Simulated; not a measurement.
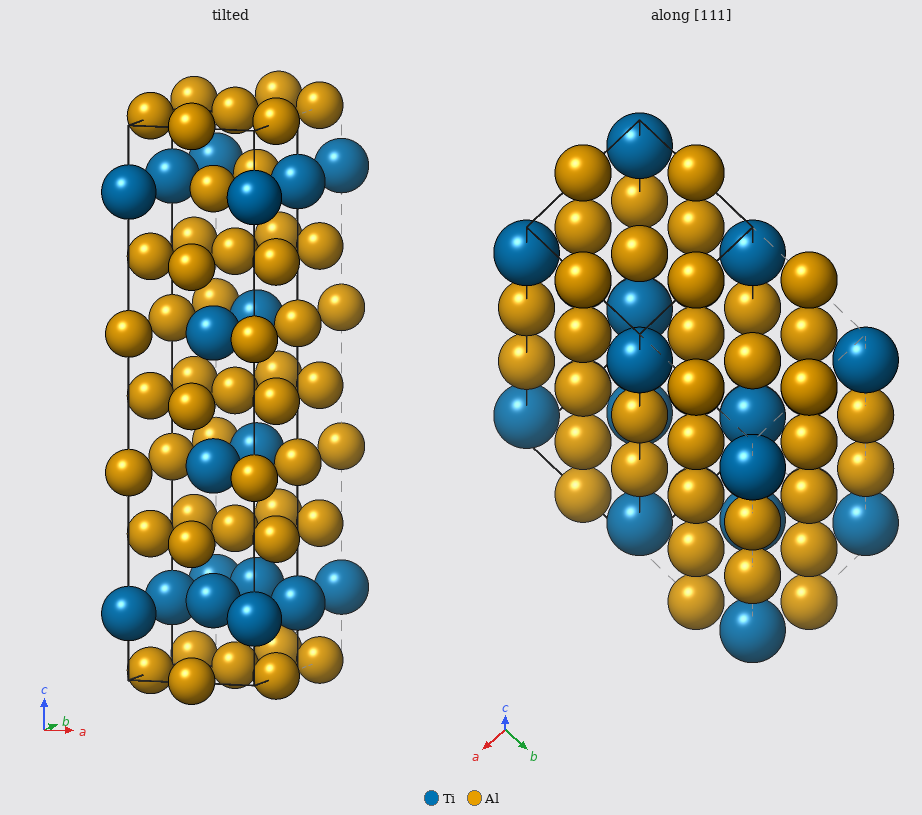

This spheres-only model is shown slightly off an axis and along [111]. 1×2×1 cells are drawn; the solid outline is the conventional unit cell.

Write a short crystallographic description.

- Its composition is Ti5Al11.
- Space group P4mm (No. 99), lattice primitive tetragonal.
- In the cell are 5 Ti, 11 Al, which makes 1 formula unit.

The initial geometry was a structure listed in the Materials Project. It was relaxed at fixed volume with the program, DFT r2SCAN, scalar-relativistic, plane waves, PAW.

At this level of theory the run's own cell isn't at rest (stretched, at -6 GPa), so its distances can differ from those at equilibrium, the more so the softer the solid.

Timing: the r2SCAN fixed-volume relaxation behind this (16 atoms in its input) took 3.7 min on 4 threads of Arm Neoverse V2, with a peak memory of 1.6 GiB. The host was shared with other jobs. The program was a development build.
